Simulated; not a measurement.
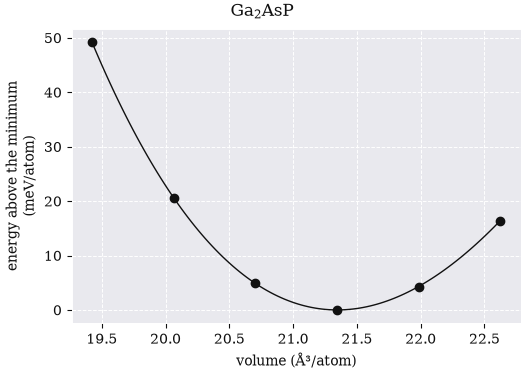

The picture above shows the energy above the minimum against volume for Ga₂AsP, space group R3m (No. 160).

Starting cell:
```
CELL_PARAMETERS angstrom
1.96108 1.13223 6.40863
-1.96108 1.13223 6.40863
0.00000 -2.26446 6.40863
ATOMIC_POSITIONS crystal
Ga 0.99750 0.99750 0.99750
Ga 0.50258 0.50258 0.50258
P 0.62511 0.62511 0.62511
As 0.12481 0.12481 0.12481
```

Computed with an electronic-structure code: third-order Birch-Murnaghan fit to density functional energies at scaled volumes of the given relaxed cell, shape and atoms relaxed at each volume; energies count from the fitted minimum; plane waves with PAW datasets, Γ-centred k mesh. Level: PBEsol, no spin polarisation.

| setting | value |
| --- | --- |
| wave cutoff | 420 eV |
| k mesh | 12×12×12 |
| occupations | Gaussian |
| smearing width | 0.02 eV |

From this curve and the settings, what does the calculation give for the pressure and gap on the k mesh at the same points?

The pressure falls from 8.94 GPa at volume 19.424 Å³/atom to −3.90 GPa at 22.625 Å³/atom, and changes sign near 21.34 Å³/atom. The gap on the k mesh stays open and runs from 1.087 eV at volume 19.424 Å³/atom to 0.548 eV at 22.625 Å³/atom, with its largest value, 1.155 eV, at 20.064 Å³/atom.

```tsv
volume (Å³/atom)	pressure (GPa)	gap on the k mesh (eV)
19.424	8.94	1.087
20.064	5.46	1.155
20.704	2.50	1.135
21.345	0.00	0.956
21.985	-2.11	0.753
22.625	-3.90	0.548
```

Keep in mind: a crossing between the sampled k points may be missed.

Wall time of the runs with 4 atoms in the input, where recorded: PBEsol cell relaxation, 21 s on 4 threads; PBEsol fixed-volume relaxation (5 runs), 1.7 to 3.1 min each on one thread. They ran on various Arm Neoverse and Intel Xeon processors. The times give a sense of scale, and aren't a controlled comparison. The hosts were shared, so the times are rough. The program was a development build.
